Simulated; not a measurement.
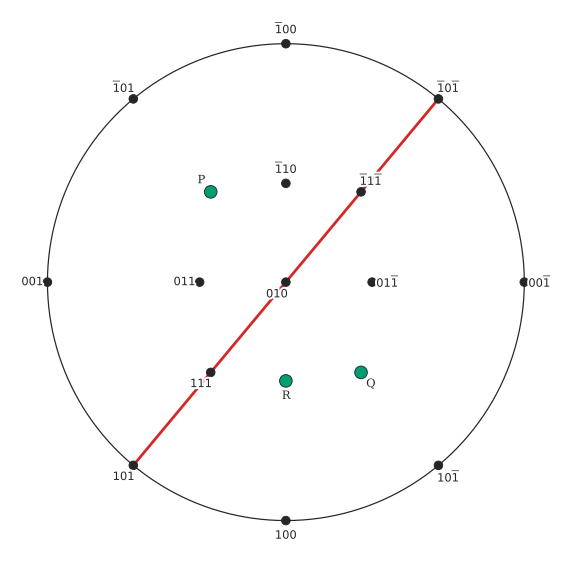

Crystal: KHF2, a calculation's input that goes back to an entry of the Crystallography Open Database (an earlier step may have relaxed or displaced it). Stereographic projection of plane normals (upper hemisphere) centred on (0 1 0). All values are computed from the atomic coordinates in the standard setting (tolerance 0.002 Å).

a = 5.670 Å, b = 5.670 Å, c = 6.810 Å, α = 90.00°, β = 90.00°, γ = 90.00°.

Q: Index the poles marked P, Q, R.

A: P is (−1 1 1), 52.5° from the centre; Q is (1 1 −1), 52.5° from the centre; R is (1 1 0), 45.0° from the centre.

Q: Which zone does the coloured great circle trace?

A: The zone [1 0 −1]: its poles satisfy h − l = 0.

Q: What is the angle between the normals of (1 1 1) and (0 0 1), and what are their d_hkl = 1/|g|?

A: 59.5°; d = 3.455 Å and 6.810 Å.

Time and hardware: the PBE single point behind this (16 atoms in its input) took 2.5 s on 4 threads (processor not recorded). The program was a development build.
